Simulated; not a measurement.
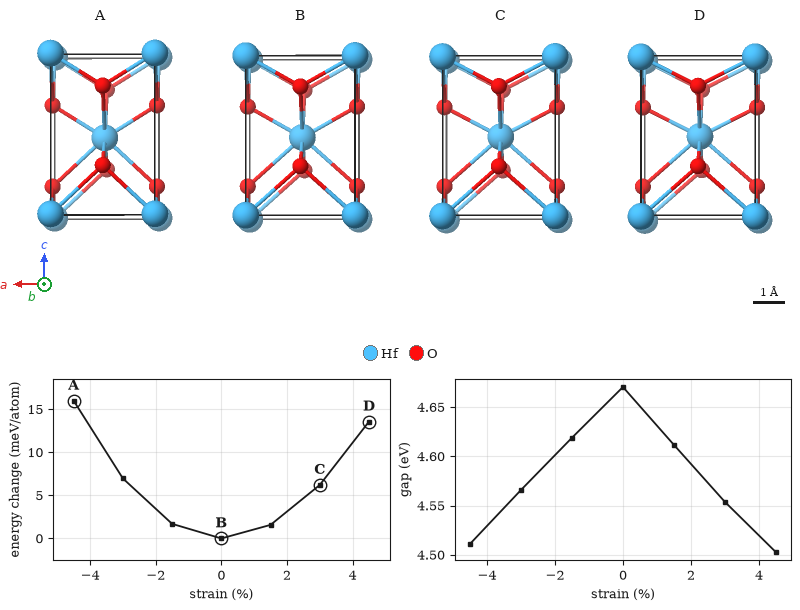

Members of a series of calculations on solid HfO2 (set up in P4_2/nmc), marked on the first curve. Style: ball-and-stick. Shown: the cell of the calculation, from a free direction.

Theory: DFT PBE, scalar-relativistic, plane waves, PAW. (plane-wave cutoff 420 eV; k-point mesh 6 × 6 × 4; occupations gaussian; smearing width 0.02 eV; no spin polarisation)

**Which kind of strain is it, and how does the structure respond?**

Uniaxial strain along a; b, c and atoms relaxed. A (strain −4.5 %): energy change 16.0 meV/atom, volume 11.30 Å³ per atom, gap 4.51 eV. B (strain 0.0 %): energy change 0.0 meV/atom, volume 11.40 Å³ per atom, gap 4.67 eV. C (strain 3.0 %): energy change 6.2 meV/atom, volume 11.52 Å³ per atom, gap 4.55 eV. D (strain 4.5 %): energy change 13.6 meV/atom, volume 11.59 Å³ per atom, gap 4.50 eV. The rest compares A with D. The drawn cell changes as follows: a 3.442 → 3.766 Å (+9.4 %), b 3.713 → 3.509 Å (−5.5 %), c 5.306 → 5.263 Å (−0.8 %); the volume changes by +2.6 %. Some distances before and after: Hf–O 2.355 → 2.508 Å, Hf–O 2.488 → 2.376 Å, Hf–O 2.028 → 2.112 Å.

Wall time of the runs with 6 atoms in the input, where recorded: PBE single point, 5.1 s; PBE cell relaxation (6 runs), 66 to 93 s each. They ran on one thread of Arm Neoverse V2. Each time covers all that its run computed. The hosts were shared, so the times are rough. The program was a development build.
